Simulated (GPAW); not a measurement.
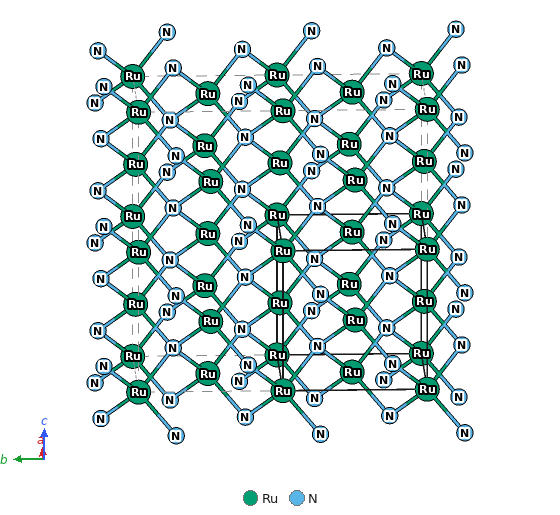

The compound is RuN (space group F-43m, No. 216), taken as a cell listed in the Materials Project, as set up for an electronic-structure calculation.

Bonds are taken as N–Ru below 2.2 Å. The graph is simplified in the usual way: terminal and isolated atoms are pruned, two-connected atoms become edges.

What kind of net remains, and which atoms are its nodes?

Answer. A uninodal 4-connected, three-periodic net: Ru and N are 4-connected nodes.

Does the net have a name?

Answer. It is the dia net, known from diamond, zinc blende and cristobalite.

Is the net interpenetrated?

Answer. It is a single net, without interpenetration.

Give the first five terms of the coordination sequence (nodes one, two, three … edges away).

Answer. Ru and N: 4, 12, 24, 42, 64.

The PBE single point behind this (2 atoms in its input) took 30 s of wall time on one thread of Arm Neoverse V1. The host was shared with other jobs.
